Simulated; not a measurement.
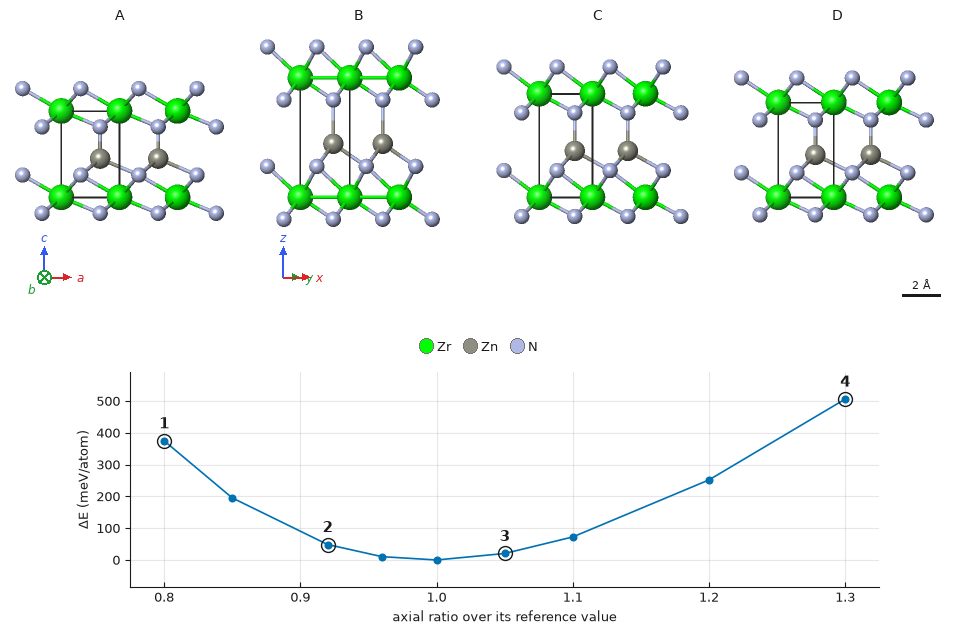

A scan of a crystal of ZrZnN2 (P3m1): the ratio of the cell's length along z to its lengths across, counted as 1 for the reference, is changed at fixed volume (a c/a path), with the atoms kept at their fractional coordinates. x, y and z are the Cartesian axes of the input. The frames are shuffled; the numbered points of the plot belong to them. A ball-and-stick model of the cell of the calculation, repeated 2 × 3 × 1 with one cell outlined, seen along the b axis.

Method: DFT LDA, scalar-relativistic, plane waves, PAW. (plane-wave cutoff 420 eV; k-point mesh 12 × 12 × 6; occupations gaussian; smearing width 0.05 eV; no spin polarisation). Energies (free energies at the smearing named) are counted from the cell as listed in its source, which wasn't relaxed.

Match the frames to the points.

Answer. Point 1 is frame A (the relative ratio 0.80, 375 meV/atom); 2 is frame D (the relative ratio 0.92, 49 meV/atom); 3 is frame C (the relative ratio 1.05, 20 meV/atom); 4 is frame B (the relative ratio 1.30, 506 meV/atom). Of the computed points the lowest is at the relative ratio 1.00, 0 meV/atom. The end points stand at 375 meV/atom (0.80) and 506 meV/atom (1.30). The unrelaxed reference is under a pressure of −8.6 GPa. The distortion keeps the space group P3m1. At the relative ratio 1.30 the cell of the drawing goes a 3.281 → 3.006 Å, b 3.281 → 3.006 Å, c 5.282 → 6.292 Å. The band gap on the mesh, 2.03 eV in the reference, closes at 1.30.

Time and hardware: 9 of the runs behind this (LDA single point; inputs of 4 atoms) needed 3.1 to 3.8 s of wall time each (median 3.2 s), on one thread (processor not recorded). The program was a development build.
